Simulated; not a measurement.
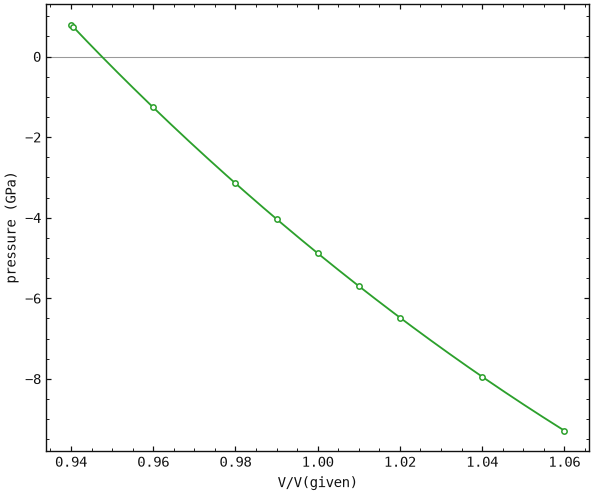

The figure shows the pressure against V/V(given).

How it was computed, with an electronic-structure code: periodic Kohn-Sham DFT of a crystal at fixed atoms, scaled to the stated factor times the given cell; pressure positive in compression, energy less spherical unpolarised free atoms. Level: PBE.

**For which of these solids was it computed?**
A. Li, Im-3m (No. 229), 21.4 Å³/atom
B. Hf, Im-3m (No. 229), 23.5 Å³/atom
C. SiC, P6_3mc (No. 186), 10.3 Å³/atom
D. MgSe, P6_3mc (No. 186), 26.3 Å³/atom

B, Hf: pressure from −9.3 GPa to 0.8 GPa. The others give: MgSe, pressure from −1.443 GPa to 3.316 GPa; SiC, pressure from −4.5 GPa to 19.5 GPa; Li, pressure from −1.311 GPa to 0.079 GPa.

For Hf, limits of the calculation: no spin-orbit coupling on heavy atoms.

For MgSe, limits of the calculation: the atomic fractions, and in a volume scan the shape, are frozen while scaling, which makes layered, chain and framework solids too stiff.

For SiC, limits of the calculation: the atomic fractions, and in a volume scan the shape, are frozen while scaling, which makes layered, chain and framework solids too stiff.

Run times: 31 timed runs behind this needed 0.99 to 96 s of wall time each (median 5.6 s), on one thread of Intel Xeon 6975P-C (Granite Rapids) or Intel Xeon Platinum 8488C (Sapphire Rapids). The hosts were shared, and the program was a development build.
